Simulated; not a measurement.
System: Hf.

Input file:

```
crystal:
  lattice:
    - [4.962329544, 0.0, 0.0]
    - [-2.481164772, 4.297503447, 0.0]
    - [0.0, 0.0, 3.08623225]
  atoms:
    - { symbol: Hf, position: [0.0, 0.0, 0.0] }
    - { symbol: Hf, position: [0.3333333333, 0.6666666667, 0.5] }
    - { symbol: Hf, position: [0.6666666667, 0.3333333333, 0.5] }
hamiltonian:
  xc: pbesol
  pseudopotentials: { kind: paw }
kpoints:
  mp_grid: { grid: [6, 6, 9] }
scf:
  occupations: { method: fermi_dirac, width: 0.05 }
output:
  forces: true
  stress: true
  eigenvalues: true
  write_density: true
  write_potential: true
  elf: true
  volumetric_format: npy
relax:
  f_tol: 0.01
  max_steps: 40
  cell: { stress_tol: 0.05 }
```

Command:

```sh
dft run input.yaml --threads 2 --pin off --max-ram 5632MiB --backend cpu --events-out ev --progress --plain --runs-dir out
```

Below, planes, directions and counts refer to the conventional cell (a = 4.92 Å, b = 4.92 Å, c = 3.07 Å, α = 90.00°, β = 90.00°, γ = 120.00°).

The fields are those of the run's last geometry, not of the input's.

Space group P6/mmm; a cell that goes back to a database of computed crystals (as listed there, or changed since), not necessarily the ambient phase.

Level of theory: Kohn-Sham DFT of a periodic cell, PBEsol, built-in PAW.

### What will maps of the valence pseudo-density and electron localisation function show?

Hf–Hf (3.07 Å): ρ at the midpoint is about 0.2 e/Å³; the ELF is about 0.25 at the midpoint: no localised pair shows between them.

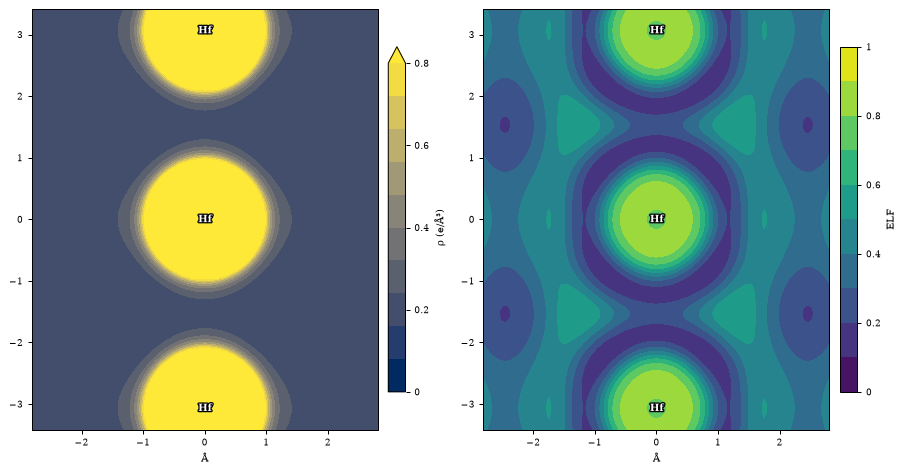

Computed valence pseudo-density and electron localisation function on the (100) plane of the conventional cell, in this order. 

The density is the valence pseudo-density of a PAW calculation; it isn't the true density close to the nuclei.

Run time: the PBEsol cell relaxation behind this (3 atoms in its input) took 20 s of wall time on 2 threads of Arm Neoverse V2, with a peak memory of 0.41 GiB. The host was shared, so the time is rough. The program was a development build.
